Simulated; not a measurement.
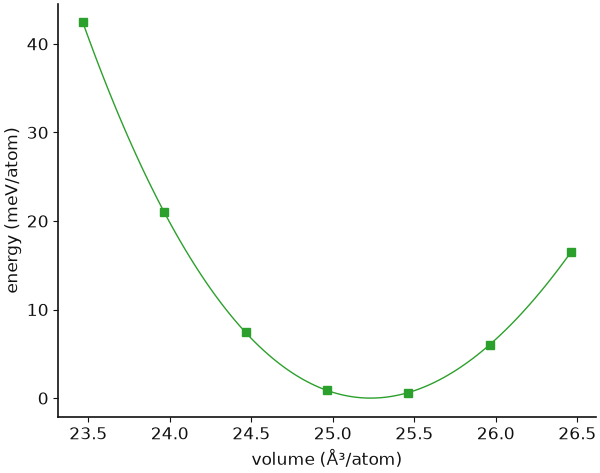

Plotted: energy against volume.

Computed with an electronic-structure code: plane-wave DFT, no spin polarisation; energies at scaled volumes of the given cell, shape and fractions fixed, counted from the fit's minimum, third-order Birch-Murnaghan fit. Level: BLYP with D3(BJ).

> For which of these solids was it computed?
A. Te₂Mo, P6_3/mmc (No. 194)
B. ZnS, P6_3mc (No. 186)
C. ZnSe, F-43m (No. 216)

A, Te₂Mo: energy from 0.63 meV/atom to 42.43 meV/atom, V0 25.23 Å³/atom, B0 96.3 GPa. The others give: ZnS, energy from 0.07 meV/atom to 16.84 meV/atom, V0 19.53 Å³/atom, B0 75.5 GPa; ZnSe, energy from 0.15 meV/atom to 17.40 meV/atom, V0 22.62 Å³/atom, B0 63.3 GPa.

For Te₂Mo, limits of the calculation: the functional was run on potentials made for another functional; the atomic fractions, and in a volume scan the shape, are frozen while scaling, which makes layered, chain and framework solids too stiff.

For ZnS, limits of the calculation: the functional was run on potentials made for another functional; the atomic fractions, and in a volume scan the shape, are frozen while scaling, which makes layered, chain and framework solids too stiff.

For ZnSe, limits of the calculation: the functional was run on potentials made for another functional.

Timing: 3 timed runs behind this (BLYP+D3(BJ) equation of state; inputs of 2 to 12 atoms) took 40 s to 4.4 min of wall time each, on 2 threads of various AMD EPYC, Arm Neoverse and Intel Xeon processors. The hosts were shared with other jobs. The program was a development build.
